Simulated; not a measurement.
```xyz
5
Lattice="5.8700 0.0000 0.0000 0.0000 5.8700 0.0000 0.0000 0.0000 5.8700" Properties=species:S:1:pos:R:3 pbc="T T T"
Cs    0.0000    0.0000    0.0000
Pb    2.9350    2.9350    2.9350
Br    0.0000    2.9350    2.9350
Br    2.9350    0.0000    2.9350
Br    2.9350    2.9350    0.0000
```

Space group Pm-3m. Spin-orbit coupling, left out here, splits and shifts the levels of such heavy elements, by tenths of an eV up to several eV.

These are results of an electronic-structure code, DFT PBE, scalar-relativistic, plane waves, PAW, not measurements.

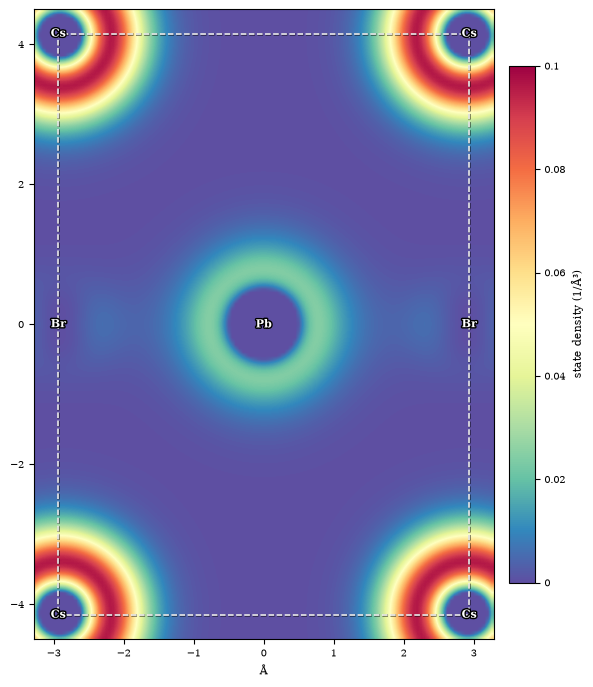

CsPbBr3. Density of the Kohn–Sham states from −9.0 to −7.0 eV about the valence-band maximum (a separate group of bands), scaled to one electron a cell: a map on the (101) plane of the conventional cell.

In a PAW calculation such maps are meaningful between the atoms, not at the nuclei.

**Describe these states.**

Projected on a minimal set of atomic orbitals (Löwdin), they are Cs 5p (75 %) and Pb 6s (20 %). In space (atomic cells sized by Bader volumes) the density divides as Cs about 75 %, Pb about 15 % and Br about 10 %. The group holds 8 electrons when full, in the cell of the calculation (5 atoms). Little of the density lies between the atoms' surroundings.

Cost of the run: 5.1 s on 2 threads of Arm Neoverse N1, with other jobs on the host, peak memory 0.44 GiB.
